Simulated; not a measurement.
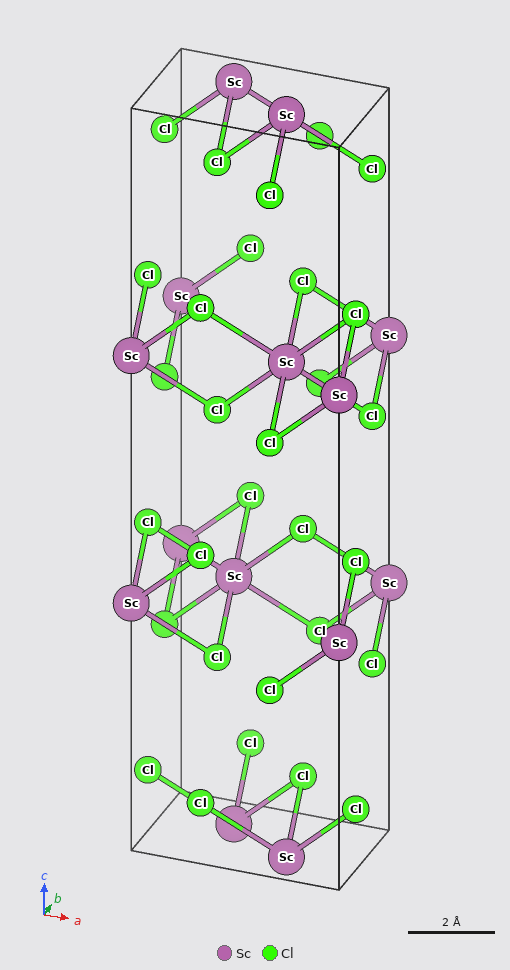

A ball-and-stick rendering, viewed slightly off an axis. The frame is the conventional unit cell; atoms at its boundary are shown with their periodic copies.

Bonding distances used: Cl–Sc up to 3.25 Å (cut-off distances).

The composition is ScCl$_{3}$.

### Describe the environment of the Cl atoms.

Two Sc in a bent arrangement at about 2.6 Å.

### How is Sc coordinated?

Each Sc has six Cl in an octahedral arrangement at about 2.6 Å.

### What is the topology of the bonding, in broad terms?

The bonds build ScCl3 layers parallel to (001).

Starting structure: a structure as deposited in the Crystallography Open Database. Earlier steps of the study may have refined or changed the cell and positions. It was run through an electronic-structure code as a DFT input.

At this level of theory the cell isn't at rest (force components up to 0.7 eV/Å), so its distances can differ from those at equilibrium, the more so the softer the solid.

Time and hardware: the PBE single point behind this (8 atoms in its input) took 3.1 s (wall time) on one thread of Arm Neoverse V1, with a peak memory of 0.42 GiB. The host was shared, and the program was a development build.
